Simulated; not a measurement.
# Ti3Al: what the fields show

```
CELL_PARAMETERS angstrom
3.23036 -3.23036 0.00000
3.23036 3.23036 0.00000
0.00000 0.00000 6.13769
ATOMIC_POSITIONS crystal
Ti 0.50000 0.00000 0.25000
Ti 0.00000 0.50000 0.75000
Ti 0.00000 0.50000 0.25000
Ti 0.50000 0.00000 0.75000
Ti 0.00000 0.00000 0.00000
Ti 0.50000 0.50000 0.50000
Al 0.50000 0.50000 0.00000
Al 0.00000 0.00000 0.50000
```

Space group I4/mmm; a structure from a database of computed crystals, not necessarily the ambient phase; changed on purpose from its base cell (strain +0.000 along x and y, -0.050 along z, atoms carried along); computed pressure about 7 GPa in this cell; spin-polarised.

Level of theory: DFT r2SCAN, scalar-relativistic, plane waves, PAW.

The density is the valence pseudo-density of a PAW calculation; it isn't the true density close to the nuclei.

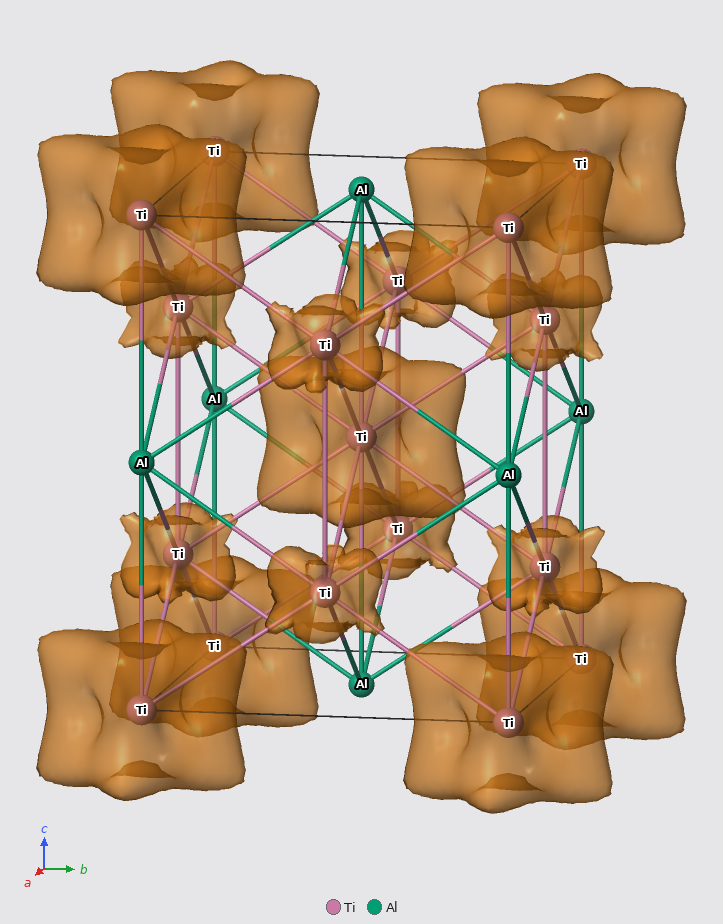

Figure 1. Isosurface of the spin density at +0.08 e/Å³ (orange), seen slightly off an axis. Sticks mark near contacts.

Q: Describe the spin distribution.

A: The spin density sits on Ti: +1.3 μB (×2) in one cell of 8 atoms, with smaller moments on other sites: Ti (up to +0.28 μB) and Al (up to −0.05 μB): parallel moments (a ferromagnetic arrangement) in this solution. The cell of the calculation (4 atoms) carries 2.4 μB of net spin moment.

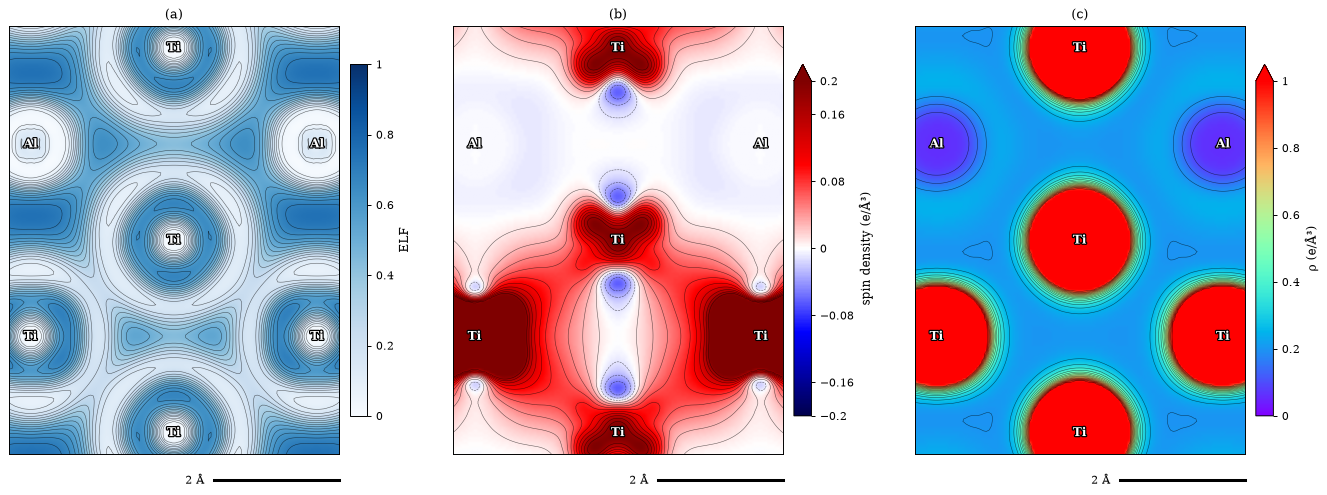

Figure 2. (a) ELF; (b) magnetisation density (up minus down); (c) valence electron density on the (010) plane of the conventional cell.

Q: What does the map show?

A: The section cuts through Ti and Al sites.
Ti–Ti (2.75 Å): ρ is about 0.21 e/Å³ halfway; the ELF is about 0.25 at the midpoint; no shared electron pair shows on this line.
Ti–Al (2.75 Å): ρ at the midpoint is about 0.21 e/Å³; the ELF is about 0.30 at the midpoint (no shared electron pair shows on this line).
Ti–Al (3.07 Å): ρ at the midpoint is about 0.21 e/Å³; the ELF is about 0.55 at the midpoint.
Ti–Ti (3.07 Å): ρ is about 0.21 e/Å³ halfway; the ELF is about 0.45 at the midpoint.
Between the atoms the lowest density in this plane is 0.2 e/Å³.
The features right at Ti lie inside the PAW spheres, where the map follows smoothed inner orbitals and isn't to be read closely.

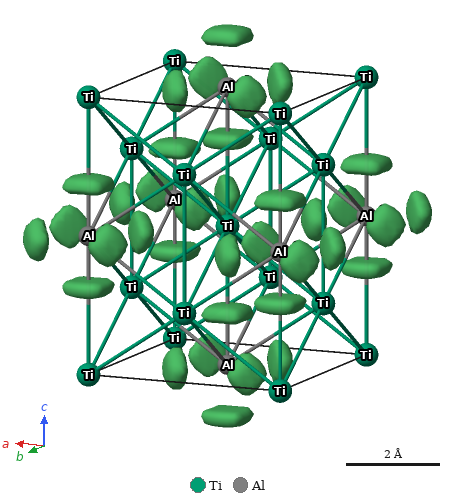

Figure 3. Isosurface of the electron localisation function at 0.7 (green), seen at an oblique angle. Core shells and regions of very low density are left out. Sticks mark near contacts.

Q: What do the ELF domains correspond to?

A: At this value the surface marks out four lobes of the valence shell of Al pointing towards Ti (polar bonds) and eight pockets between the atoms, centred on no nucleus (multi-centre or interstitial), counted in one cell of 8 atoms. Regions shared between cells count once.

Q: Does the calculation give a band gap?

A: It has no gap at the Fermi level in this calculation.

Run time: the r2SCAN single point behind this (4 atoms in its input) took 83 s of wall time on 2 threads of Intel Xeon Platinum 8259CL (Skylake/Cascade Lake), with a peak memory of 1.2 GiB. The command was `dft run input.yaml --threads 2 --pin off --max-ram 5120MiB --backend cpu --events-out ev --progress --plain --runs-dir out`. The host was shared, and the program was a development build.
